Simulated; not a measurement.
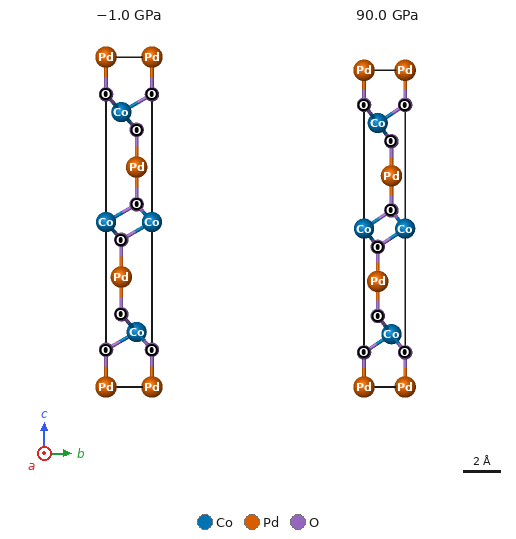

Crystalline CoPdO2 (set up in R-3m), relaxed (cell and atoms) at several target pressures. The picture shows the first and the last member. The picture is a ball-and-stick view of the conventional cell (3 times the calculation's cell), seen along the a axis. Lengths and directions refer to the drawn axes.

Computed with an electronic-structure code: DFT PBE, scalar-relativistic, plane waves, PAW. Set-up: plane-wave cutoff 420 eV; k-point mesh 18 × 18 × 18; occupations gaussian; smearing width 0.1 eV; no spin polarisation; cell and atoms relaxed; force threshold 0.008 eV/Å.

```json
{"pressure (GPa)": "−1.0", "volume (Å³/atom)": "10.601", "a (Å)": "2.868", "c (Å)": "17.853"}
{"pressure (GPa)": "0.0", "volume (Å³/atom)": "10.545", "a (Å)": "2.862", "c (Å)": "17.837"}
{"pressure (GPa)": "1.0", "volume (Å³/atom)": "?", "a (Å)": "?", "c (Å)": "?"}
{"pressure (GPa)": "4.0", "volume (Å³/atom)": "10.343", "a (Å)": "2.839", "c (Å)": "17.777"}
{"pressure (GPa)": "12.0", "volume (Å³/atom)": "9.990", "a (Å)": "2.799", "c (Å)": "17.671"}
{"pressure (GPa)": "25.0", "volume (Å³/atom)": "9.534", "a (Å)": "2.744", "c (Å)": "17.539"}
{"pressure (GPa)": "50.0", "volume (Å³/atom)": "8.883", "a (Å)": "2.664", "c (Å)": "17.350"}
{"pressure (GPa)": "90.0", "volume (Å³/atom)": "8.172", "a (Å)": "2.570", "c (Å)": "17.141"}
```

Question: Fill in the missing row.

Answer: Murnaghan's form V = V₀(1 + B′P/B₀)^(−1/B′), with V₀ = 10.545 Å³ from the row at zero pressure, fits the other rows with B₀ = 200 GPa and B′ = 4.12 (largest miss 0.005 Å³). At 1.0 GPa it gives 10.545 × (1 + 4.12 × 1.0/200)^(−1/4.12) = 10.493 Å³ per atom. The calculation gives 10.491 Å³/atom (a = 2.856 Å, c = 17.820 Å). The estimate is 0.002 Å³/atom too high. From the first member to the last: Pd–Pd 2.868 → 2.570 Å, O–Pd 2.016 → 1.869 Å, Co–O 1.914 → 1.783 Å.

The whole series:

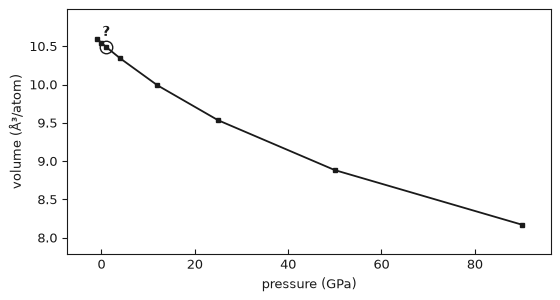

Whether another phase lies lower wasn't checked.

Limits of the set-up: an element that often carries a moment was run without spin polarisation.

Cost: 8 of the runs behind this (inputs of 4 atoms) needed 66 s to 2.4 min of wall time each (median 97 s), on one thread of Intel Xeon 6975P-C (Granite Rapids). Among them: PBE cell relaxation, 2.4 min. Launch command: `dft run input.yaml --threads 1 --pin off --max-ram 2560MiB --backend cpu --events-out ev --progress --plain --runs-dir out`. The hosts were shared with other jobs. The program was a development build.
